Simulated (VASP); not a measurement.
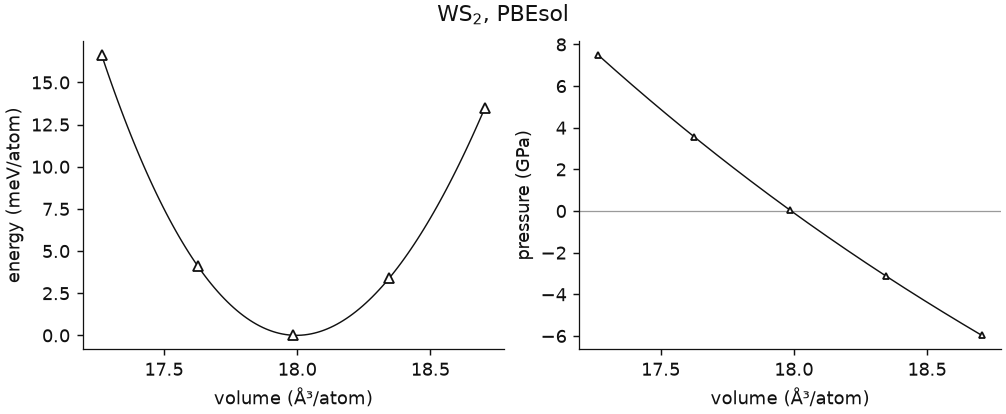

The picture above shows the energy and pressure against volume for WS₂, space group R3m (No. 160).

Cell as given: a = 6.542 Å, b = 6.542 Å, c = 6.542 Å, α = 27.85°, β = 27.85°, γ = 27.85°; 3 atoms.

Calculation (VASP 6.6.1): plane-wave DFT, no spin polarisation; energies at scaled volumes of the given cell, shape and fractions fixed, counted from the fit's minimum, third-order Birch-Murnaghan fit. Level: PBEsol.

```csv
setting,value
k mesh,8×8×8
occupations,Gaussian
smearing width,0.02 eV
potentials,"VASP PAW PBE potentials, recommended"
wave cutoff,520 eV
```

The numbers behind the figure:

```json
{"volume (Å³/atom)": "17.27", "energy (meV/atom)": "16.61", "pressure (GPa)": "7.48"}
{"volume (Å³/atom)": "17.63", "energy (meV/atom)": "4.13", "pressure (GPa)": "3.56"}
{"volume (Å³/atom)": "17.99", "energy (meV/atom)": "0.01", "pressure (GPa)": "0.04"}
{"volume (Å³/atom)": "18.35", "energy (meV/atom)": "3.38", "pressure (GPa)": "-3.12"}
{"volume (Å³/atom)": "18.71", "energy (meV/atom)": "13.51", "pressure (GPa)": "-5.97"}
```

Caveats: the atomic fractions, and in a volume scan the shape, are frozen while scaling, which makes layered, chain and framework solids too stiff.

Run times: 6 timed runs behind this (PBEsol equation of state; inputs of 3 atoms) took 1.8 to 12 min of wall time each (median 2.5 min), on one MPI rank of Intel Xeon Platinum 8488C (Sapphire Rapids). Launch command: `mpirun -np 1 vasp_std > vasp.out`. The hosts were shared with other jobs.
